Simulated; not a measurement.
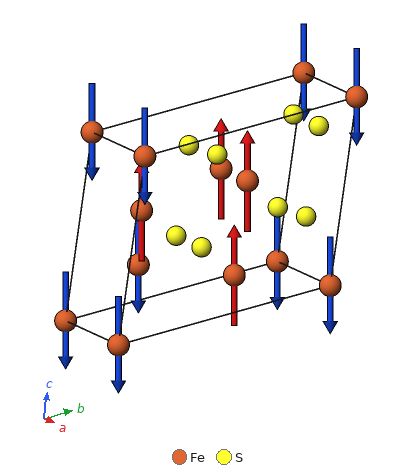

Structure drawing (spheres-only), viewed slightly off an axis. The simulation cell is outlined; an atom on or near a face, edge or corner is repeated at each equivalent position. Arrows are the site magnetic moments above 0.25 μB (those induced on non-metal atoms are left out); longer means larger, and red and blue are up and down (without spin-orbit coupling the axis itself is arbitrary).

This is the state reached for Fe₃S₄. The numbers come from an electronic-structure code, DFT PBE, scalar-relativistic, plane waves, PAW, using wavefunction cutoff 420 eV, 8×8×8 k-mesh, Gaussian smearing of 0.1 eV, collinear spins.

> Which kind of magnetic order is this?

Ferrimagnetic (within this cell). Site moments: 4 Fe +1.9 μB and 2 Fe −1.7 μB. The net spin moment of the whole cell is 3.9 μB.

Provenance: a structure as deposited in the Crystallography Open Database. The geometry was optimised with the program, DFT PBE, scalar-relativistic, plane waves, PAW.

Timing: the PBE cell relaxation behind this (14 atoms in its input) took 7.8 min on one thread of Arm Neoverse V2, with a peak memory of 1.1 GiB. The host was shared, and the program was a development build.
